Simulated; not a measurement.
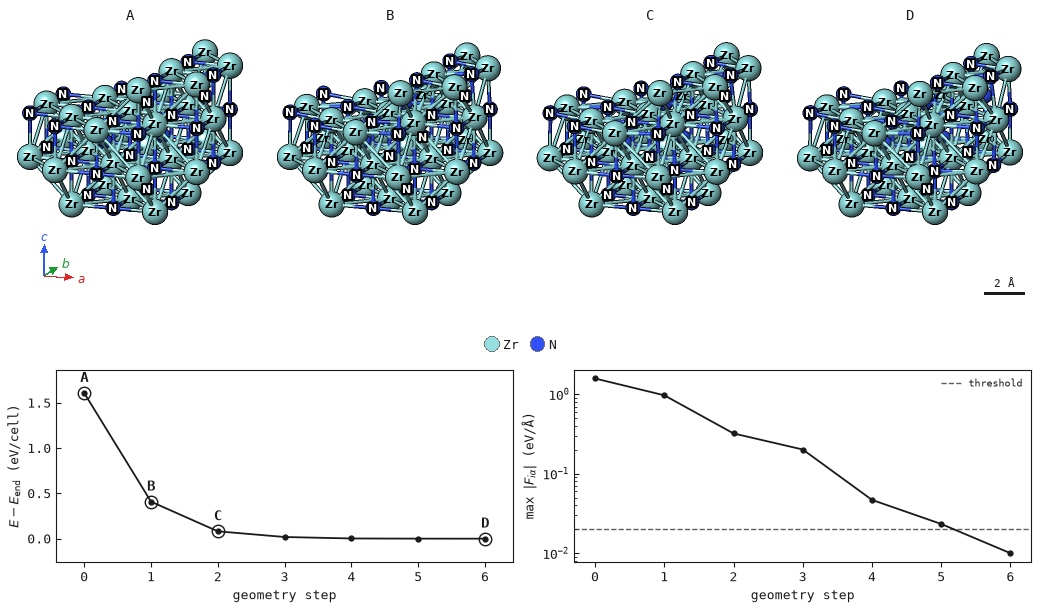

Frames of a constrained relaxation of a slab of composition ZrN (cut from the Fm-3m phase), marked on the history of the run. Style: ball-and-stick. Shown: the atoms within 5.8 Å of the atom that moves most (axes of the 1 × 2 repeat of the cell, outlined in the plane, without the vacuum (origin shifted)), slightly off an axis.

Case: stripe over 1 of 3 cells, two steps. 12 atoms are held fixed.

Computed with DFT PBE, scalar-relativistic, plane waves, PAW. (plane-wave cutoff 420 eV; k-point mesh 3 × 8 × 1; occupations gaussian; smearing width 0.1 eV; no spin polarisation; dipole correction; atoms relaxed in a fixed cell; force threshold 0.02 eV/Å; at most 45 steps)

### What happens along the run?

The largest moves, 0.21 Å, are those of Zr atoms. Largest moves by element: Zr 0.21 Å, N 0.17 Å. The lattice vectors keep their values. Near-neighbour distances that change, for instance: N–Zr 2.297 → 2.058 Å, Zr–Zr 3.249 → 3.468 Å, N–Zr 2.297 → 2.092 Å, N–Zr 2.297 → 2.468 Å. Among the angles between lasting bonds that change: Zr–N–Zr 180.0° → 169.9°, Zr–N–Zr 180.0° → 171.5°, Zr–N–Zr 90.0° → 97.8°. After 6 geometry steps the energy has fallen by 1.609 eV per cell of the calculation. The largest force component left free by the constraints goes from 1.6 to 0.01 eV/Å. The run took 12 min on 4 threads of Arm Neoverse V2, with other jobs on the host, peak memory 5.2 GiB. From step 0 to 1: Zr atoms move most (0.19 Å), energy −1.200 eV per cell of the calculation. From step 1 to 2: N atoms move most (0.09 Å), energy −0.328 eV per cell of the calculation. From step 2 to 6: Zr atoms move most (0.06 Å), energy −81.1 meV per cell of the calculation.

| step | E − E(0), meV/atom | largest force component, eV/Å |
| --- | --- | --- |
| 0 | 0.00 | 1.5771 |
| 1 | -30.00 | 0.9689 |
| 2 | -38.19 | 0.3209 |
| 3 | -39.76 | 0.2015 |
| 4 | -40.17 | 0.0468 |
| 5 | -40.21 | 0.0233 |
| 6 | -40.22 | 0.0100 |
